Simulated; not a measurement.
**Geometry relaxation of TiRu (part 1 of 2)**

System: TiRu (Pm-3m, 2 atoms in the cell).
Method: DFT PBE, scalar-relativistic, plane waves, PAW, no spin polarisation.

The structure derives from an entry of the Crystallography Open Database. It belongs to a series of runs on one base structure; here: structure reported for this formula (Pm-3m, No. 221).

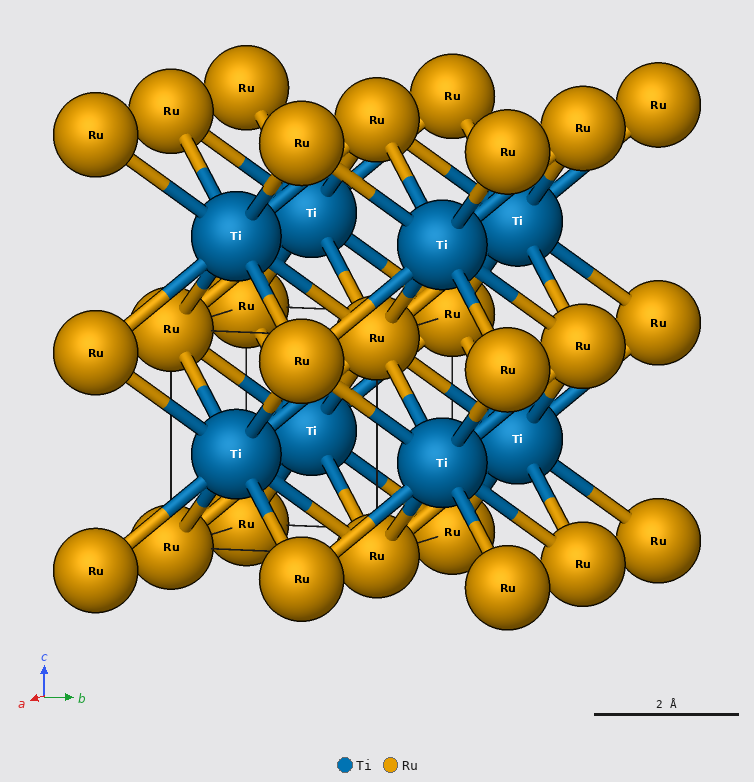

The input geometry (ball-and-stick view of the cell of the calculation, repeated 2 × 2 × 2, seen slightly off an axis). Near neighbours in the crystal (not all of them lie inside the picture): Ti has 8 Ru at 2.66 Å; Ru has 8 Ti at 2.66 Å.

The input
```yaml
crystal:
  lattice:
    - [3.067, 0.0, 0.0]
    - [0.0, 3.067, 0.0]
    - [0.0, 0.0, 3.067]
  atoms:
    - { symbol: Ti, position: [0.5, 0.5, 0.5] }
    - { symbol: Ru, position: [0.0, 0.0, 0.0] }
basis:
  ecutwfc: 420
kpoints:
  mp_grid: { grid: [18, 18, 18] }
hamiltonian:
  xc: pbe
scf:
  occupations: { method: gaussian, width: 0.1 }
output:
  forces: true
  stress: true
  eigenvalues: true
  write_density: true
  write_potential: true
  elf: true
  volumetric_format: npy
relax:
  adjacent_minimum: "off"
  f_tol: 0.01
  max_steps: 80
  cell: { stress_tol: 0.05 }
```

Run on 1 thread of Intel Xeon @ 2.90GHz (Ice Lake), 192 GiB of memory available, shared host.

Launch command:
```bash
dft run input.yaml --threads 1 --pin off --max-ram 2560MiB --backend cpu --events-out ev --progress --plain --runs-dir out
```

Log
```
Engine: dft, x86_64-unknown-linux-gnu
Pseudopotentials: kind: paw
Pseudopotential: Ti, paw, valence charge 12, recommended cutoff 420 eV (normal), Ti.paw
Pseudopotential: Ru, paw, valence charge 16, recommended cutoff 420 eV (normal), Ru.paw
Functional definition: PBE
  parameter kappa = 0.804
  parameter beta = 0.06672455060314922
  exchange = pbe_x(kappa = kappa, mu = beta*pi^2/3)
  correlation = pbe_c(beta = beta)
Crystal: 2 atoms, lattice volume = 28.850 Å³
Basis set: ecut = 420 eV, 587 PW (Γ), exchange–correlation on 48×48×48 points (8 copies of the dense FFT grid, shifted against one another)
Bands: 18, of which v1, the nominal top of the filled ones, is band 14 counted from 1 (13 counted from 0)
Symmetry: 48 space group operations
Space group: Pm-3m (ITA 221), of the structure as read, at distance tolerance 3.1e-5 Å
k-points: 220 of 5832
Non-local potential: Ti, projectors of the file, l = 0: 3, l = 1: 2, l = 2: 3, l = 3: 1
Non-local potential: Ru, projectors of the file, l = 0: 3, l = 1: 2, l = 2: 2, l = 3: 1
PAW form: soft (Blöchl's): semilocal exchange-correlation on the pseudo side does not see the compensation charge
PAW one-centre angular grid: Ti, 590 points (default); XC on 64 Gauss nodes
PAW one-centre angular grid: Ru, 590 points (default); XC on 64 Gauss nodes
Initial density: superposition of atomic densities (neutral atoms: chi_scale 0, normalization atom), corrected by the library's trained network
Initial wavefunctions: pseudopotential atomic-orbital guess
Functional: x = pbe(κ = 0.804, μ = 0.2195149727645171), c = pbe(β = 0.06672455060314922)
SCF iter   1: F=—  HF=-8379.854506 eV  |F-HF|=—  |Δ(HF+E_count)|=         —  Δρ=3.57e-3  dr2=5.55e-3  ethr=1.77e-3  ⟨swp⟩=4.8  Hψ=16077  notcnv=0
preconditioner: auto → none  [metal: Δε(μ)=0.036 eV  Ē_g=4.419 eV  σ=0.100 eV  W_gap=0.20  n_scr=6 (ndim 8)  ℏωp=23.9 eV  f_vac=0.000  D(μ)=0.46/eV (n_scr^D=0)  sad-step TF]
SCF iter   2: F=—  HF=-8379.854573 eV  |F-HF|=—  |Δ(HF+E_count)|=   6.69e-5  Δρ=2.53e-3  dr2=3.03e-3  ethr=1.98e-5  ⟨swp⟩=2.0  Hψ=6037  notcnv=0
SCF iter   3: F=—  HF=-8379.854378 eV  |F-HF|=—  |Δ(HF+E_count)|=   1.95e-4  Δρ=7.01e-4  dr2=1.50e-4  ethr=1.08e-5  ⟨swp⟩=1.9  Hψ=4242  notcnv=0
SCF iter   4: F=—  HF=-8379.854347 eV  |F-HF|=—  |Δ(HF+E_count)|=   3.16e-5  Δρ=2.05e-4  dr2=2.73e-6  ethr=5.37e-7  ⟨swp⟩=2.2  Hψ=5830  notcnv=0
SCF iter   5: F=—  HF=-8379.854363 eV  |F-HF|=—  |Δ(HF+E_count)|=   1.69e-5  Δρ=4.53e-5  dr2=4.62e-7  ethr=9.74e-9  ⟨swp⟩=2.2  Hψ=6896  notcnv=0
SCF iter   6: F=-8379.854363 eV  HF=-8379.854363 eV  |F-HF|=1.42e-9  |Δ(HF+E_count)|=   4.54e-8  Δρ=4.06e-6  dr2=2.86e-9  ethr=3.57e-10  ⟨swp⟩=7.1  Hψ=21283  notcnv=0
the search or the solves at the SCF's close seem to have found levels that the self-consistency loop had missed (the run counts 2). By its estimate they hold under 1e-12 electrons; where the run keeps them, the occupations were computed again with them
SCF 1 converged in 6 iterations: F = -8379.854363 eV  dr2 = 2.86e-9
  greatest PAW one-centre occupation: 0.999 electrons in one spin orbital (limit 2), on the Ti atom at site 0 (counted from 0), in its partial waves of l = 0
relax step   1: F+E_penalty+E_count = -8379.85436344 eV  Δ(F+E_penalty+E_count) = +0.000e0 eV  max|allowed force component| = 7.560e-30 eV/Å  Δτ_max = 0.0000 Å  P = +3.073 GPa  Ω = 28.850 Å³  (6 SCF iters, dr2 threshold 1.00e-7 eV, accepted)
Crystal: 2 atoms, lattice volume = 29.583 Å³
Initial density: handed on by an earlier stage of this run
Initial wavefunctions: those handed on with the density
iter 1 solved again at ethr=1.20e-4 eV; its pass at ethr=3.10e-3 eV (dr2=3.37e-2 eV) is discarded
SCF iter   1: F=—  HF=-8379.858780 eV  |F-HF|=—  |Δ(HF+E_count)|=         —  Δρ=8.22e-3  dr2=3.50e-2  ethr=1.20e-4  ⟨swp⟩=1.0  Hψ=22109  notcnv=0
preconditioner: auto → none  [metal: Δε(μ)=0.019 eV  Ē_g=4.331 eV  σ=0.100 eV  W_gap=0.11  n_scr=6 (ndim 8)  ℏωp=23.6 eV  f_vac=0.000  D(μ)=0.50/eV (n_scr^D=0)]
SCF iter   2: F=—  HF=-8379.855922 eV  |F-HF|=—  |Δ(HF+E_count)|=   2.86e-3  Δρ=2.78e-3  dr2=3.82e-3  ethr=1.20e-4  ⟨swp⟩=1.4  Hψ=4043  notcnv=0
SCF iter   3: F=—  HF=-8379.855565 eV  |F-HF|=—  |Δ(HF+E_count)|=   3.57e-4  Δρ=6.30e-4  dr2=1.93e-4  ethr=1.37e-5  ⟨swp⟩=1.9  Hψ=4264  notcnv=0
SCF iter   4: F=—  HF=-8379.855558 eV  |F-HF|=—  |Δ(HF+E_count)|=   6.91e-6  Δρ=1.03e-4  dr2=1.11e-6  ethr=6.89e-7  ⟨swp⟩=2.4  Hψ=5726  notcnv=0
iter 5 did not close the SCF: its close was put off for the readings that it lacked (scf_convergence_deferred on its scf_iter line)
SCF iter   5: F=-8379.855559 eV  HF=-8379.855559 eV  |F-HF|=7.83e-8  |Δ(HF+E_count)|=   3.70e-7  Δρ=1.67e-5  dr2=9.20e-8  ethr=3.98e-9  ⟨swp⟩=2.2  Hψ=6792  notcnv=0
SCF iter   6: F=-8379.855559 eV  HF=-8379.855559 eV  |F-HF|=7.54e-9  |Δ(HF+E_count)|=   2.08e-9  Δρ=4.35e-6  dr2=8.29e-9  ethr=3.28e-10  ⟨swp⟩=5.0  Hψ=21428  notcnv=0
the search or the solves at the SCF's close seem to have found levels that the self-consistency loop had missed (the run counts 1). By its estimate they hold under 1e-12 electrons; where the run keeps them, the occupations were computed again with them
SCF 2 converged in 6 iterations: F = -8379.855559 eV  dr2 = 8.29e-9
relax step   2: F+E_penalty+E_count = -8379.85555859 eV  Δ(F+E_penalty+E_count) = -1.195e-3 eV  max|allowed force component| = 2.038e-30 eV/Å  Δτ_max = 0.0000 Å  P = -2.326 GPa  Ω = 29.583 Å³  energy of the carried Pulay correction = -2.384e-4 eV  (6 SCF iters, dr2 threshold 2.00e-7 eV, accepted)
Crystal: 2 atoms, lattice volume = 29.262 Å³
iter 1 solved again at ethr=2.36e-5 eV; its pass at ethr=3.10e-3 eV (dr2=6.60e-3 eV) is discarded
SCF iter   1: F=—  HF=-8379.858633 eV  |F-HF|=—  |Δ(HF+E_count)|=         —  Δρ=3.52e-3  dr2=6.34e-3  ethr=2.36e-5  ⟨swp⟩=2.0  Hψ=19250  notcnv=0
preconditioner: auto → none  [metal: Δε(μ)=0.037 eV  Ē_g=4.347 eV  σ=0.100 eV  W_gap=0.20  n_scr=6 (ndim 8)  ℏωp=23.8 eV  f_vac=0.000  D(μ)=0.48/eV (n_scr^D=0)]
SCF iter   2: F=—  HF=-8379.858122 eV  |F-HF|=—  |Δ(HF+E_count)|=   5.11e-4  Δρ=1.20e-3  dr2=7.07e-4  ethr=2.26e-5  ⟨swp⟩=1.3  Hψ=4038  notcnv=0
SCF iter   3: F=—  HF=-8379.858054 eV  |F-HF|=—  |Δ(HF+E_count)|=   6.77e-5  Δρ=2.72e-4  dr2=3.58e-5  ethr=2.52e-6  ⟨swp⟩=1.9  Hψ=4251  notcnv=0
SCF iter   4: F=—  HF=-8379.858064 eV  |F-HF|=—  |Δ(HF+E_count)|=   9.59e-6  Δρ=4.42e-5  dr2=2.19e-7  ethr=1.28e-7  ⟨swp⟩=2.0  Hψ=4475  notcnv=0
iter 5 did not close the SCF: its close was put off for the readings that it lacked (scf_convergence_deferred on its scf_iter line)
SCF iter   5: F=-8379.858064 eV  HF=-8379.858064 eV  |F-HF|=5.28e-9  |Δ(HF+E_count)|=   8.62e-8  Δρ=5.83e-6  dr2=6.99e-9  ethr=7.83e-10  ⟨swp⟩=2.0  Hψ=6881  notcnv=0
SCF iter   6: F=-8379.858064 eV  HF=-8379.858064 eV  |F-HF|=1.11e-9  |Δ(HF+E_count)|=  7.06e-10  Δρ=1.81e-6  dr2=1.23e-9  ethr=2.50e-11  ⟨swp⟩=4.2  Hψ=21138  notcnv=0
SCF 3 converged in 6 iterations: F = -8379.858064 eV  dr2 = 1.23e-9
relax step   3: F+E_penalty+E_count = -8379.85806394 eV  Δ(F+E_penalty+E_count) = -2.505e-3 eV  max|allowed force component| = 3.221e-30 eV/Å  Δτ_max = 0.0000 Å  P = -0.055 GPa  Ω = 29.262 Å³  energy of the carried Pulay correction = -1.350e-4 eV  (6 SCF iters, dr2 threshold 2.00e-7 eV, accepted)
Crystal: 2 atoms, lattice volume = 29.255 Å³
iter 1 solved again at ethr=1.24e-8 eV; its pass at ethr=3.10e-3 eV (dr2=3.47e-6 eV) is discarded
SCF iter   1: F=—  HF=-8379.858057 eV  |F-HF|=—  |Δ(HF+E_count)|=         —  Δρ=8.14e-5  dr2=3.39e-6  ethr=1.24e-8  ⟨swp⟩=2.0  Hψ=18357  notcnv=0
preconditioner: auto → none  [metal: Δε(μ)=0.020 eV  Ē_g=4.359 eV  σ=0.100 eV  W_gap=0.11  n_scr=6 (ndim 8)  ℏωp=23.8 eV  f_vac=0.000  D(μ)=0.49/eV (n_scr^D=0)]
SCF iter   2: F=—  HF=-8379.858068 eV  |F-HF|=—  |Δ(HF+E_count)|=   1.07e-5  Δρ=2.80e-5  dr2=3.86e-7  ethr=1.21e-8  ⟨swp⟩=1.3  Hψ=4023  notcnv=0
SCF iter   3: F=—  HF=-8379.858068 eV  |F-HF|=—  |Δ(HF+E_count)|=   3.58e-8  Δρ=6.14e-6  dr2=1.80e-8  ethr=1.38e-9  ⟨swp⟩=1.9  Hψ=4255  notcnv=0
iter 4 did not close the SCF: its close was put off for the readings that it lacked (scf_convergence_deferred on its scf_iter line)
SCF iter   4: F=-8379.858068 eV  HF=-8379.858068 eV  |F-HF|=3.82e-11  |Δ(HF+E_count)|=   1.53e-9  Δρ=1.03e-6  dr2=1.17e-10  ethr=6.42e-11  ⟨swp⟩=2.2  Hψ=4713  notcnv=0
iter 5 did not close the SCF: its close was put off for the readings that it lacked (scf_convergence_deferred on its scf_iter line)
SCF iter   5: F=-8379.858068 eV  HF=-8379.858068 eV  |F-HF|=5.46e-12  |Δ(HF+E_count)|=  4.37e-11  Δρ=1.41e-7  dr2=4.71e-12  ethr=1.00e-12  ⟨swp⟩=2.3  Hψ=5609  notcnv=0
SCF iter   6: F=-8379.858068 eV  HF=-8379.858068 eV  |F-HF|=1.82e-12  |Δ(HF+E_count)|=  1.82e-12  Δρ=3.55e-8  dr2=4.93e-13  ethr=1.00e-12  ⟨swp⟩=3.3  Hψ=15108  notcnv=0
SCF 4 converged in 6 iterations: F = -8379.858068 eV  dr2 = 4.93e-13
relax step   4: F+E_penalty+E_count = -8379.85806767 eV  Δ(F+E_penalty+E_count) = -3.729e-6 eV  max|allowed force component| = 3.057e-30 eV/Å  Δτ_max = 0.0000 Å  P = -0.000 GPa  Ω = 29.255 Å³  energy of the carried Pulay correction = -1.325e-4 eV  (6 SCF iters, accepted)
Initial wavefunctions: pseudopotential atomic-orbital guess (no wavefunctions were taken with the density)
iter 1 solved again at ethr=4.11e-9 eV; its pass at ethr=3.10e-3 eV (dr2=1.15e-6 eV) is discarded
SCF iter   1: F=—  HF=-8379.858170 eV  |F-HF|=—  |Δ(HF+E_count)|=         —  Δρ=1.14e-4  dr2=1.20e-7  ethr=4.11e-9  ⟨swp⟩=3.0  Hψ=28736  notcnv=0
SCF iter   2: F=—  HF=-8379.858187 eV  |F-HF|=—  |Δ(HF+E_count)|=   1.66e-5  Δρ=5.66e-5  dr2=2.78e-8  ethr=4.27e-10  ⟨swp⟩=2.1  Hψ=6835  notcnv=0
SCF iter   3: F=—  HF=-8379.858189 eV  |F-HF|=—  |Δ(HF+E_count)|=   1.92e-6  Δρ=5.36e-6  dr2=2.72e-9  ethr=9.94e-11  ⟨swp⟩=2.1  Hψ=4592  notcnv=0
SCF iter   4: F=—  HF=-8379.858189 eV  |F-HF|=—  |Δ(HF+E_count)|=   1.18e-8  Δρ=7.70e-7  dr2=2.02e-11  ethr=9.71e-12  ⟨swp⟩=3.0  Hψ=7069  notcnv=0
iter 5 did not close the SCF: its close was put off for the readings that it lacked (scf_convergence_deferred on its scf_iter line)
SCF iter   5: F=-8379.858189 eV  HF=-8379.858189 eV  |F-HF|=0.00e0  |Δ(HF+E_count)|=  2.73e-10  Δρ=7.01e-8  dr2=6.66e-13  ethr=1.00e-12  ⟨swp⟩=1.0  Hψ=3960  notcnv=0
iter 6 did not close the SCF: its close was put off for the readings that it lacked (scf_convergence_deferred on its scf_iter line)
SCF iter   6: F=-8379.858189 eV  HF=-8379.858189 eV  |F-HF|=0.00e0  |Δ(HF+E_count)|=  3.64e-12  Δρ=1.04e-8  dr2=3.34e-14  ethr=1.00e-12  ⟨swp⟩=1.0  Hψ=3960  notcnv=0
iter 7 did not close the SCF: its close was put off for the readings that it lacked (scf_convergence_deferred on its scf_iter line)
SCF iter   7: F=-8379.858189 eV  HF=-8379.858189 eV  |F-HF|=3.64e-12  |Δ(HF+E_count)|=    0.00e0  Δρ=2.22e-9  dr2=4.15e-16  ethr=1.00e-12  ⟨swp⟩=1.0  Hψ=3960  notcnv=0
iter 8 did not close the SCF: its close was put off for the readings that it lacked (scf_convergence_deferred on its scf_iter line)
SCF iter   8: F=-8379.858189 eV  HF=-8379.858189 eV  |F-HF|=1.82e-12  |Δ(HF+E_count)|=    0.00e0  Δρ=5.88e-10  dr2=1.84e-17  ethr=1.00e-12  ⟨swp⟩=1.0  Hψ=3960  notcnv=0
SCF iter   9: F=-8379.858189 eV  HF=-8379.858189 eV  |F-HF|=1.82e-12  |Δ(HF+E_count)|=  1.82e-12  Δρ=1.89e-10  dr2=6.22e-18  ethr=1.00e-12  ⟨swp⟩=2.0  Hψ=9655  notcnv=0
SCF 5 converged in 9 iterations: F = -8379.858189 eV  dr2 = 6.22e-18
relax step   5: F+E_penalty+E_count = -8379.85818901 eV  Δ(F+E_penalty+E_count) = -1.213e-4 eV  max|allowed force component| = 8.546e-31 eV/Å  Δτ_max = 0.0000 Å  P = -0.007 GPa  Ω = 29.255 Å³  stress off target by 7.03e-3 GPa  SCF on the basis re-selected at this cell (its energy is not comparable with the rows above)  (9 SCF iters)
```

The PBE cell relaxation behind this (2 atoms in its input) needed 36 s (wall time) on one thread of Intel Xeon Platinum 8375C (Ice Lake). The machine was shared, and the program was a development build.
